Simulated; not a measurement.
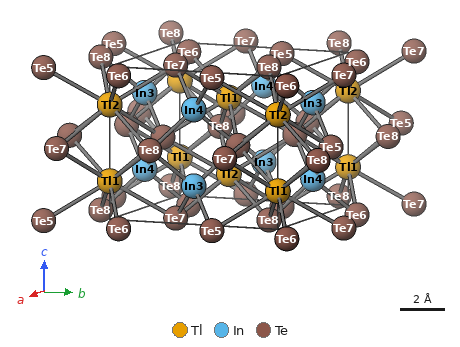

Reference structure: crystalline TlInTe₂ (set up in I4/mcm). The picture is a ball-and-stick view of the conventional cell (2 times the calculation's cell), seen slightly off an axis. Lengths and directions refer to the drawn axes.

Level of theory: DFT PBEsol, scalar-relativistic, plane waves, PAW. Settings: plane-wave cutoff 420 eV; k-point mesh 8 × 8 × 8; occupations gaussian; smearing width 0.02 eV; no spin polarisation.

Now this is done to it. The volume is changed by +6.0 %. The cell's shape and the atoms are relaxed at that volume.

**Predict the response.**

The drawn cell changes as follows: a = b 8.406 → 8.597 Å (+2.3 %), c 7.130 → 7.225 Å (+1.3 %); the volume changes by +6.0 %. The largest moves relative to the cell, 0.055 Å, are those of Te5, Te6, Te7 and Te8. Te5 goes along [−1 −1 0]. Tl and In stay in place. Among the bonded contacts that change: Te–Tl 3.552 → 3.637 Å, In–Te 2.827 → 2.838 Å. The space group stays I4/mcm (No. 140). The energy rises by 8.2 meV per atom. Pressure: 0.0 GPa before, −1.3 GPa after. The gap on the k-mesh goes from 0.16 to 0.43 eV.

Drawn alike, the variant:

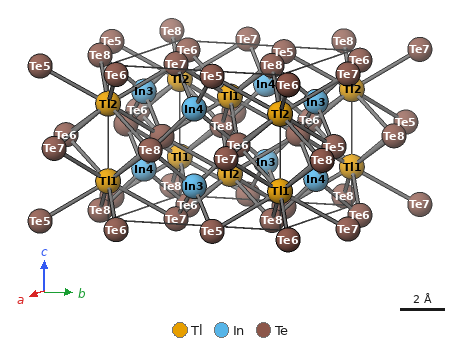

Wall times with 8 atoms in the input: PBEsol fixed-volume relaxation, 2.1 min; PBEsol cell relaxation, 2.7 min. They ran on 2 threads of Arm Neoverse V2. Launch command: `dft run input.yaml --threads 2 --pin off --max-ram 5120MiB --backend cpu --events-out ev --progress --plain --runs-dir out`. This isn't a like-for-like benchmark. The hosts were shared, and the program was a development build.
